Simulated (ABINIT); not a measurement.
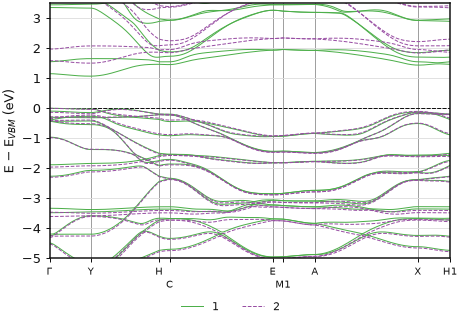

Band structures of ZrS3, space group P2_1/m (No. 11), 8 atoms in the cell (a = 5.18 Å, b = 3.65 Å, c = 9.20 Å, α = 90.00°, β = 97.42°, γ = 90.00°), by two methods on the same cell. Each is counted from its own valence-band top.

### Which curve is which? The methods: r2SCAN, PBEsol.

1 is PBEsol; 2 is r2SCAN. PBEsol gives a gap of 1.07 eV along the path and r2SCAN gives a gap of 1.50 eV along the path.

Settings. PBEsol: JTH PAW PBE v2.0, no spin polarisation, no spin-orbit coupling, 5×7×3 k mesh, 544 eV cutoff, Fermi-Dirac smearing of 0.05 eV (ABINIT). r2SCAN: JTH PAW PBE v2.0, no spin polarisation, no spin-orbit coupling, 4×5×2 k mesh, 653 eV cutoff, Fermi-Dirac smearing of 0.05 eV (ABINIT).

In reduced coordinates of the cell that was run, Y is (0, 0, 0.5), H is (−0.472, 0, 0.608), C is (−0.5, 0, 0.5), E is (−0.5, 0.5, 0.5), M1 is (−0.528, 0.5, 0.392), A is (−0.5, 0.5, 0), X is (−0.5, 0, 0) and H1 is (−0.528, 0, 0.392). The PAW data sets were made with another functional. LDA, GGA and most meta-GGA functionals understate gaps. The cell comes from a database of computed structures, and whether it is the stable form of this composition wasn't checked.

Wall-clock times with 8 atoms in the input: r2SCAN band structure, 21 min on 4 MPI ranks of Arm Neoverse V1; PBEsol band structure, 34 min on one thread of AMD EPYC 7R43 (Zen 3). Launch command of the longer: `abinit run.abi > log 2>&1`. The times give a sense of scale, and aren't a controlled comparison. The hosts were shared, so the times are rough.
